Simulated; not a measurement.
**Band-structure calculation, with input and output: MgTl**

- system: MgTl (Pm-3m, 2 atoms in the cell)
- method: DFT r2SCAN, scalar-relativistic, plane waves, PAW, no spin polarisation

The structure derives from an entry of the Crystallography Open Database. Figures and captions count atoms from 1; the log counts them from 0 in places.

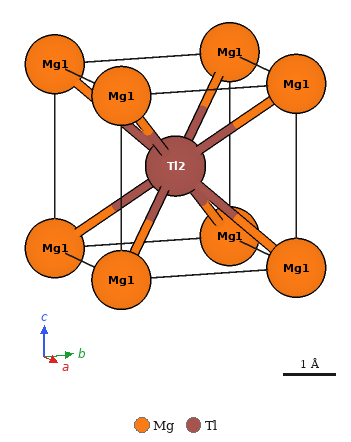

Fig. 1: The structure (ball-and-stick view of the cell of the calculation, seen slightly off an axis; atoms are numbered from 1 in the order of the input). An atom can appear more than once, as a periodic image.

Results in brief:

- outcome: converged
- space group (tolerance 0.01 Å): Pm-3m (221)
- electrons treated: 23
- free energy: −13385.0570 eV
- Fermi energy: 9.289 eV
- gap on the k-point mesh: none (metallic)
- pressure: 0.03 GPa
- largest force (length of the vector): under 0.001 eV/Å
- hardware: 1 thread of Arm Neoverse N1, 24 GiB of memory available, shared host
- wall time: 58 s
- peak memory: 0.44 GiB

Notes:

Spin–orbit coupling is left out, which matters for Tl.

Input:
```yaml
crystal:
  lattice:
    - [3.6354569419, 0.0, 0.0]
    - [0.0, 3.6354569419, 0.0]
    - [0.0, 0.0, 3.6354569419]
  atoms:
    - { symbol: Mg, position: [0.0, 0.0, 0.0] }
    - { symbol: Tl, position: [0.5, 0.5, 0.5] }
basis:
  ecutwfc: 500
kpoints:
  mp_grid: { grid: [12, 12, 12] }
  band_path:
    path:
      - [[0.0, 0.0, 0.0], [0.0, 0.5, 0.0], [0.5, 0.5, 0.0], [0.0, 0.0, 0.0], [0.5, 0.5, 0.5], [0.0, 0.5, 0.0]]
      - [[0.5, 0.5, 0.5], [0.5, 0.5, 0.0]]
    npoints: 14
hamiltonian:
  xc: r2scan
scf:
  occupations: { method: gaussian, width: 0.1 }
  n_extra_bands: 6
output:
  forces: true
  stress: true
  eigenvalues: true
  populations: true
  dos: { projected: true, de: 0.02, nscf_kmesh: { grid: [18, 18, 18] } }
  bader: true
  write_density: true
  write_potential: true
  elf: true
  volumetric_format: npy
```

Command:
```bash
dft run input.yaml --threads 1 --pin off --max-ram 2560MiB --backend cpu --events-out ev --progress --plain --runs-dir out
```

What the program printed:
```
scf.n_extra_bands = 6 over 12 filled bands (N_el = 23.0): the run solves 18 bands
Engine: dft, aarch64-unknown-linux-gnu
Pseudopotentials: kind: paw
Pseudopotential: Mg, paw, valence charge 10, recommended cutoff 500 eV (meta_gga), Mg.paw
Pseudopotential: Tl, paw, valence charge 13, recommended cutoff 500 eV (meta_gga), Tl.paw
Functional definition: r2SCAN
  parameter k0 = 0.174
  parameter k1 = 0.065
  parameter a1 = 4.9479
  exchange = r2scan_x(k0 = k0, k1 = k1, a1 = a1)
  correlation = r2scan_c
Crystal: 2 atoms, lattice volume = 48.048 Å³
Basis set: ecut = 500 eV, 1213 PW (Γ), exchange–correlation on 108×108×108 points (64 copies of the dense FFT grid, shifted against one another)
Bands: 18, of which v1, the nominal top of the filled ones, is band 12 counted from 1 (11 counted from 0)
Symmetry: 48 space group operations
Space group: Pm-3m (ITA 221), of the structure as read, at distance tolerance 3.6e-5 Å
k-points: 84 of 1728
Non-local potential: Mg, projectors of the file, l = 0: 3, l = 1: 2, l = 2: 1
Non-local potential: Tl, projectors of the file, l = 0: 2, l = 1: 2, l = 2: 2, l = 3: 1
PAW form: soft (Blöchl's): semilocal exchange-correlation on the pseudo side does not see the compensation charge
PAW frozen core: Mg, regenerated for the run's functional (the file was generated under x = pbe(κ = 0.804, μ = 0.2195149727645171), c = pbe(β = 0.06672455060314922))
PAW frozen core: Tl, regenerated for the run's functional (the file was generated under x = pbe(κ = 0.804, μ = 0.2195149727645171), c = pbe(β = 0.06672455060314922))
PAW one-centre angular grid: Mg, 302 points (default); XC on 224 Gauss nodes
PAW one-centre angular grid: Tl, 590 points (default); XC on 160 Gauss nodes
Initial density: superposition of atomic densities (neutral atoms: chi_scale 0, normalization atom), corrected by the library's trained network
Initial wavefunctions: pseudopotential atomic-orbital guess
Functional: x = r2scan, c = r2scan; τ floored in thin density (d = 2e-4 eV/Å³)
SCF iter   1: F=—  HF=-13385.057742 eV  |F-HF|=—  |Δ(HF+E_count)|=         —  Δρ=9.18e-3  dr2=4.27e-2  dr2_τ=1.11e-2  ethr=1.77e-3  ⟨swp⟩=5.3  Hψ=7896  notcnv=0  defer=13
preconditioner: auto → none  [metal: Δε(μ)=0.013 eV  Ē_g=16.354 eV  σ=0.100 eV  W_gap=0.07  n_scr=6 (ndim 8)  ℏωp=20.7 eV  f_vac=0.000  D(μ)=0.66/eV (n_scr^D=0)  sad-step TF]
SCF iter   2: F=—  HF=-13385.059929 eV  |F-HF|=—  |Δ(HF+E_count)|=   2.19e-3  Δρ=4.26e-3  dr2=1.48e-2  dr2_τ=4.28e-4  ethr=1.86e-4  ⟨swp⟩=3.0  Hψ=3565  notcnv=0  defer=130
SCF iter   3: F=—  HF=-13385.056994 eV  |F-HF|=—  |Δ(HF+E_count)|=   2.94e-3  Δρ=9.75e-4  dr2=3.51e-4  dr2_τ=2.98e-5  ethr=6.43e-5  ⟨swp⟩=2.0  Hψ=2263  notcnv=0  defer=130
SCF iter   4: F=—  HF=-13385.056957 eV  |F-HF|=—  |Δ(HF+E_count)|=   3.69e-5  Δρ=2.46e-4  dr2=4.30e-5  dr2_τ=8.30e-6  ethr=1.53e-6  ⟨swp⟩=2.4  Hψ=2413  notcnv=0  defer=130
SCF iter   5: F=—  HF=-13385.056962 eV  |F-HF|=—  |Δ(HF+E_count)|=   5.61e-6  Δρ=5.31e-5  dr2=1.99e-6  dr2_τ=6.07e-8  ethr=1.87e-7  ⟨swp⟩=2.2  Hψ=1952  notcnv=0  defer=130
SCF iter   6: F=-13385.056963 eV  HF=-13385.056963 eV  |F-HF|=3.74e-9  |Δ(HF+E_count)|=   9.36e-7  Δρ=7.15e-6  dr2=3.33e-8  dr2_τ=8.14e-10  ethr=4.35e-10  ⟨swp⟩=11.1  Hψ=10165  notcnv=0
SCF 1 converged in 6 iterations: F = -13385.056963 eV  dr2 = 3.33e-8
  greatest PAW one-centre occupation: 1.000 electrons in one spin orbital (limit 2), on the Mg atom at site 0 (counted from 0), in its partial waves of l = 0
```

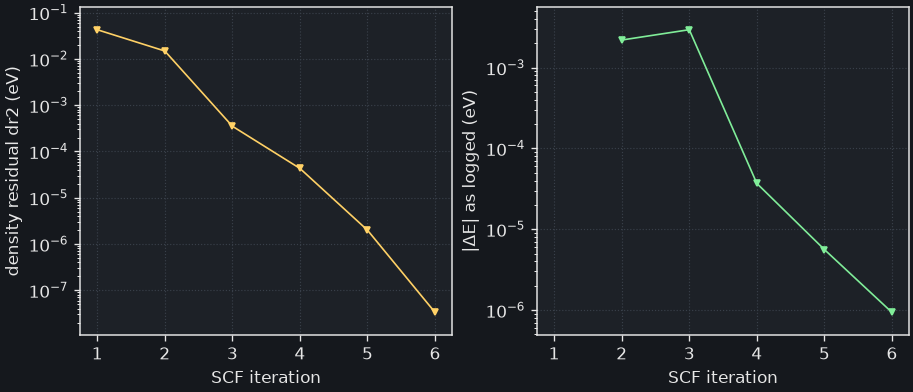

Fig. 2: Convergence of the self-consistent field: density residual dr2 and size of the energy change against the SCF iteration. The residual falls at every step.

```
NSCF: frozen V_eff on 86 k-points
NSCF: frozen V_eff on 220 k-points
SCF converged after 6 iterations
Free energy (F): -13385.056963 eV
Harris-Foulkes:  -13385.056963 eV  (|F-HF|=3.74e-9)
Internal energy: -13385.053622 eV  (E = F + TS)
E sigma→0 (E₀):  -13385.055293 eV
Entropy (-TS):   -0.003342 eV (-1.671 meV/atom)
Fermi energy:    9.288983 eV
--- Per-component energies (eV) ---
  E_band       = -357.507481
  E_kinetic    = 410.154994
  E_local      = -2425.910747  (includes V_loc(G=0)·N_el)
  E_nonlocal   = 412.527073
  E_hartree    = 876.187567
  E_xc         = -245.175167
  E_vxc        = -196.380265  (∫ρ·V_xc dr)
  E_paw        = -10489.380410  (= ΣΔE_a)
  E_vpaw       = -325.414408  (= ΣTr[D̂ρ^β])
  E_aug_tail   = 0.000017  (compensation charges beyond the density's cutoff)
  E_vtau       = 15.140626  (kinetic-family band-sum trace: ∫τ·v_τ [+ j·A + Jᵃ·Aᵃ] dr)
  E_ewald      = -1924.470501
  E_core_change = 1.013553  (= ΣΔE_core)
  E_smearing   = -0.003342  (= −TS)
  E_closure    = 0.000000  (closes the sum)
  Σ components = -13385.056963   (vs F -13385.056963, Δ=0.00e0)
--- Forces (eV/Å), atoms counted from 1 ---
  atom   1  Mg    -0.00000000     0.00000000     0.00000000
  atom   2  Tl     0.00000000    -0.00000000     0.00000000
  max |Σ_I F_I| component: 3.02e-29 eV/Å
--- Stress (GPa, compression-positive) ---
        0.025235      -0.000000       0.000000
       -0.000000       0.025235       0.000000
        0.000000       0.000000       0.025235
  P = ⅓ Tr σ = 0.0252 GPa (0.252 kbar)
--- Band table (eV; the first three rows and the last of 84) ---
  k-point 0: bands = ["-70.4908", "-35.5862", "-35.5862", "-35.5862", "-3.0707", "-3.0707", "-2.7000", "-2.7000", "-2.7000", "-0.8773", "11.8353", "11.8353", "11.8353", "13.3005", "14.7739", "14.7739", "23.9383", "23.9383"]
  k-point 1: bands = ["-70.4908", "-35.5865", "-35.5862", "-35.5862", "-3.0681", "-3.0502", "-2.7096", "-2.7096", "-2.6990", "-0.7910", "10.6591", "11.9331", "11.9331", "13.7479", "14.8130", "15.6986", "22.6298", "22.6298"]
  k-point 2: bands = ["-70.4908", "-35.5872", "-35.5862", "-35.5862", "-3.0611", "-2.9962", "-2.7355", "-2.7355", "-2.6962", "-0.5301", "8.9474", "12.2201", "12.2201", "14.0680", "14.9275", "17.6777", "21.0788", "21.0788"]
  k-point 83: bands = ["-70.4904", "-35.5894", "-35.5894", "-35.5894", "-3.0326", "-3.0326", "-3.0326", "-2.4896", "-2.4896", "5.5328", "8.9411", "8.9411", "8.9411", "11.4320", "11.4320", "11.4320", "12.0625", "29.8088"]
--- Löwdin populations: 2 sites ---
  site symbol       q [e]
     0     Mg      8.5206
     1     Tl     14.3496
  spilling = 0.005642 (of n_electrons = 23.000000)
--- Bader charges: 2 sites ---
  site symbol  charge [e]  shift [e]
     0     Mg      1.4117     0.0001
     1     Tl     -1.4117     0.0001
  estimated error of the sums over rays = 1.1e-4 e
```

File bader_charges.tsv:
```
# site	symbol	x_ang	y_ang	z_ang	partial_charge_e	electrons	volume_ang3	relative_density_drop	shared_charge_e	partial_wave_shift_e
# quadrature_error_electrons = 1.1e-4
0	Mg	0.0000	0.0000	0.0000	1.41170	10.58830	8.83	-	1.41170	0.00007
1	Tl	1.8177	1.8177	1.8177	-1.41170	82.41170	39.22	-	-1.41170	0.00007
```

File populations.tsv:
```
# site	symbol	l	j	q
# orbitals = lowdin
# n_electrons = 23.000000
# spilling = 0.005642
0	Mg	0_2S	-	1.991840
0	Mg	0_3S	-	0.529153
0	Mg	1_2P	-	5.999614
1	Tl	0_6S	-	1.738308
1	Tl	1_6P	-	2.637517
1	Tl	2_5D	-	9.973803
```

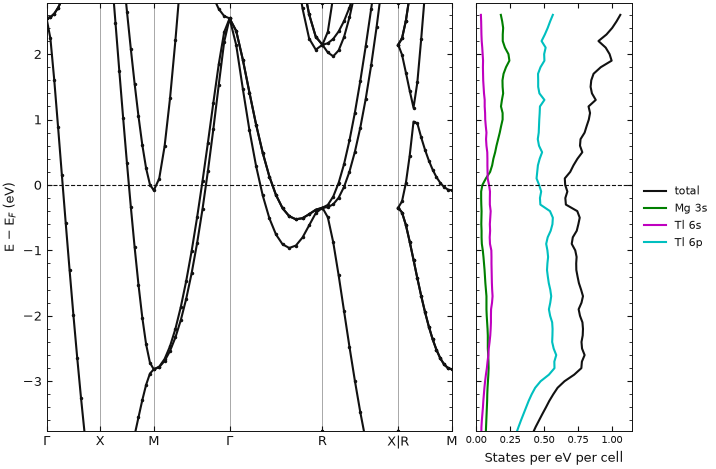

Fig. 3: Band structure along Γ–X–M–Γ–R–X|R–M and density of states (projected on Löwdin-orthogonalised atomic shells), with energies from the Fermi level. Bands cross the Fermi level: a metal at this level of theory.

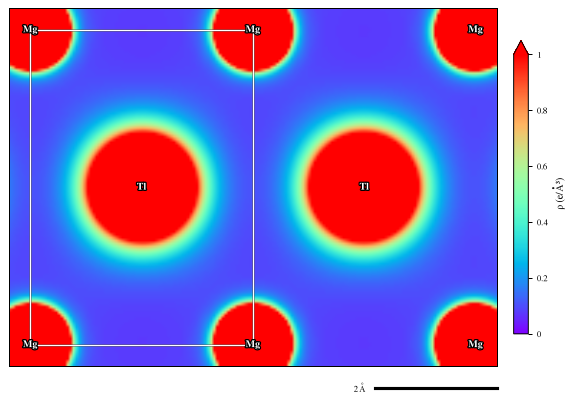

Fig. 4: Valence charge density (pseudo) on the (101̄) plane of the conventional cell. Mg–Tl (3.15 Å): the density is about 0.14 e/Å³ at the midpoint, with its minimum of 0.1 e/Å³ about 1.1 Å from Mg. Away from the nuclei the density in this plane falls to 0.07 e/Å³ at its lowest. In a PAW calculation such maps are meaningful between the atoms, not at the nuclei.
